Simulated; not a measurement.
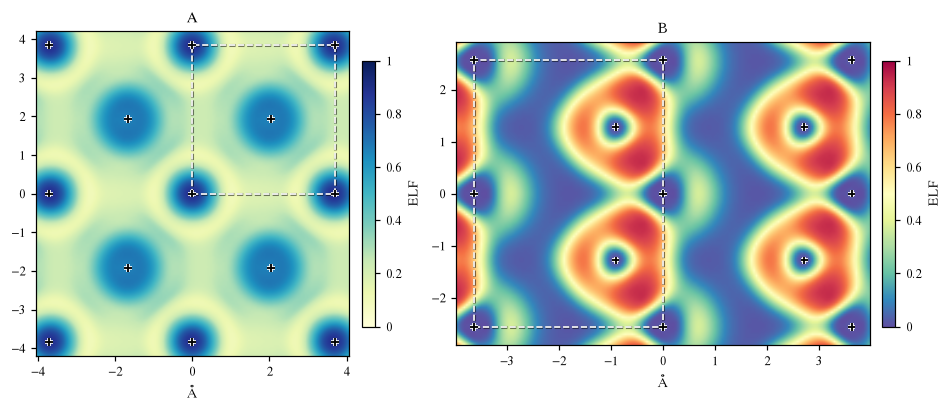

The ELF of 2 systems, each on a plane through atoms (crosses mark nuclei in the plane).

Level of theory: DFT PBE, scalar-relativistic, plane waves, PAW.

System 1: FePt, the (11̄0) plane of the conventional cell. Space group P4mm; changed on purpose from its base cell (all Pt atoms moved +0.188 Å, as atom 2 along Cartesian [0 0 1]); not relaxed (largest force 1.8 eV/Å); computed pressure about 9 GPa in this cell; spin-polarised.

```
Fe Pt
1.0
     2.72165    0.00000    0.00000
     0.00000    2.72165    0.00000
     0.00000    0.00000    3.70000
Fe Pt
1 1
Cartesian
  1.3608 1.3608 1.8500
  0.0000 0.0000 0.1875
```

System 2: BN, the (101) plane of the conventional cell. Space group F-43m; a cell that goes back to a database of computed crystals (as listed there, or changed since), not necessarily the ambient phase.

**Which map belongs to which system?**

Panel A is system 1, FePt: the plane holds Fe and Pt. Fe–Pt (2.54 Å): the ELF is about 0.30 at the midpoint. Panel B is system 2, BN: the plane holds B and N. B–N (1.57 Å): the ELF peaks at about 0.95 between the atoms, as expected for a polar covalent bond.

Timing: of two timed runs behind this (PBE single point; inputs of 2 atoms), the shorter needed 0.7 s of wall time and the longer 73 s, on one thread of virtual AMD Turin (Zen 5). Launch command: `dft run input.yaml --threads 1 --pin off --max-ram 2560MiB --backend cpu --events-out ev --progress --plain --runs-dir out`. The hosts were shared, so the times are rough. The program was a development build.
